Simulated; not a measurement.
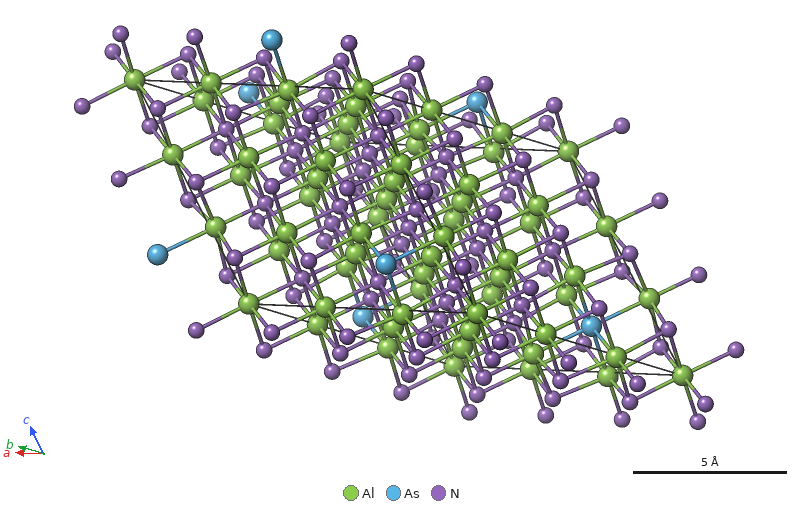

Structure drawing (ball-and-stick), viewed from a general direction. The simulation cell is drawn as a box. Some neighbours outside the box are added.

Bonds shown: Al–As up to 3.12 Å, Al–N up to 2.43 Å (cut-off distances).

The composition is Al27AsN26.

Q: What is N bonded to?

A: Six Al in a distorted octahedral arrangement at about 1.8 to 2.0 Å.

Q: Describe the environment of the As atoms.

A: Each As has six Al in an octahedral arrangement at about 2.1 Å.

Q: In how many dimensions do the bonds extend?

A: The bonds build a three-dimensional framework.

The starting point was an entry, possibly a prediction, of the Crystallography Open Database, repeated into a supercell with a point defect put in. The atoms were relaxed in a fixed cell with DFT, PBE, plane-wave PAW, scalar-relativistic.

At this level of theory the cell isn't at rest (compressed, at 44 GPa), so its distances can differ from those at equilibrium, the more so the softer the solid.

Time and hardware: the run behind this (54 atoms in its input) took 2.3 min of wall time on one thread of Arm Neoverse V1. Launch command: `dft run input.yaml --threads 1 --pin off --max-ram 3072MiB --backend cpu --events-out ev --progress --plain --runs-dir out`. The host was shared with other jobs. The program was a development build.
